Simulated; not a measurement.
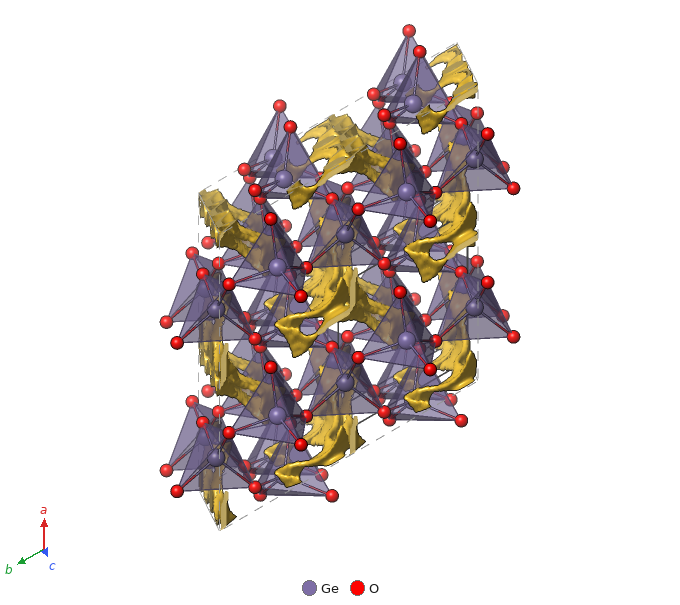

Bond-valence mismatch map for Mg2+ in GeO2 (P3_221, No. 154): the yellow surface encloses the points where |V − 2| < 0.1 v.u. (2×2×2 cells, view nearly along [001]). Pale faces close the region where the drawn box cuts it.

At each point the valence sum V of a Mg2+ ion is computed from the anions within 5 Å (s = exp((R0 − d)/b), R0 fitted to published crystal structures with b = 0.37 Å; R0: Mg2+–O 1.677 Å). Points too close to the other cations are excluded (2.1 Å from Ge). Mg2+ is a guest here, not part of the formula. This is an empirical screen for pathways, not an energy calculation.

The cell is taken from coordinates from a relaxation at fixed volume with DFT PBE, scalar-relativistic, plane waves, PAW.

```cif
data_structure
_symmetry_space_group_name_H-M 'P 1'
_symmetry_Int_Tables_number 1
_cell_length_a 4.9638
_cell_length_b 4.9638
_cell_length_c 5.7054
_cell_angle_alpha 90.000
_cell_angle_beta 90.000
_cell_angle_gamma 120.000
_cell_volume 121.75
loop_
_atom_site_label
_atom_site_type_symbol
_atom_site_fract_x
_atom_site_fract_y
_atom_site_fract_z
_atom_site_occupancy
Ge1 Ge 0.44794 0.00000 0.66667 1
Ge2 Ge 0.00000 0.44794 0.33333 1
Ge3 Ge 0.55206 0.55206 0.00000 1
O1 O 0.39005 0.30854 0.75238 1
O2 O 0.30854 0.39005 0.24762 1
O3 O 0.69146 0.08151 0.41905 1
O4 O 0.60995 0.91849 0.91429 1
O5 O 0.91849 0.60995 0.08571 1
O6 O 0.08151 0.69146 0.58095 1
```

Q: How are the low-mismatch regions connected?

A: The regions form one-dimensional channels along [001].

Q: At which mismatch do paths open?

A: Already below about 0.06 v.u. the regions form one-dimensional channels along [001]. From a mismatch of about 1.05 v.u. the regions form a three-dimensional network. These are grid estimates, good to about 0.1 v.u.

Cost: the PBE fixed-volume relaxation behind this (9 atoms in its input) took 36 s of wall time on 2 threads of Arm Neoverse V1, with a peak memory of 0.41 GiB. Command: `dft run input.yaml --threads 2 --pin off --max-ram 6144MiB --backend cpu --events-out ev --progress --plain --runs-dir out`. The host was shared, so the time is rough. The program was a development build.
